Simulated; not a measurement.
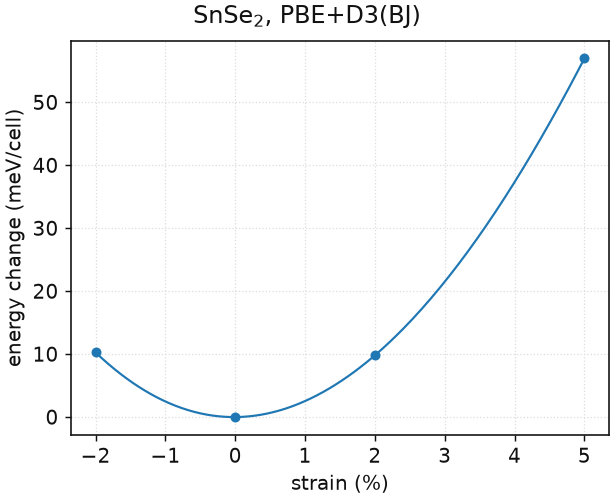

The picture above shows the energy change against strain for SnSe₂ (a slab or sheet, periodic in two directions).

Structure:
```
CELL_PARAMETERS angstrom
3.82470 0.00000 0.00000
-1.91230 3.31230 0.00000
0.00000 0.00000 32.37600
ATOMIC_POSITIONS crystal
Se 0.66667 0.33333 0.45056
Sn 0.00000 0.00000 0.50000
Se 0.33333 0.66667 0.54944
```

Computed with an electronic-structure code: a free-standing sheet under strain in its plane, atoms relaxed at each strain, energy counts from the given unstrained cell, the sheet is isolated along c, plane waves with PAW datasets, Γ-centred k mesh. Level: PBE with D3(BJ), no spin polarisation.

- wave cutoff: 420 eV
- k mesh: 12×12×1
- occupations: Gaussian
- smearing width: 0.02 eV
- boundary: isolated
- strain kind: along y

> Does the undistorted structure sit at the bottom of the curve?

Yes: the energy rises on both sides of the starting structure, which is therefore a minimum along this path.

Limits of the calculation: a crossing between the sampled k points may be missed.

Wall time of the runs with 3 atoms in the input: PBE+D3(BJ) cell relaxation, 38 s on 2 threads of Arm Neoverse V1; PBE+D3(BJ) relaxation (3 runs), 80 s to 1.7 min each on 2 threads of Intel Xeon at 2.7 GHz. This isn't a like-for-like benchmark. The hosts were shared, so the times are rough. The program was a development build.
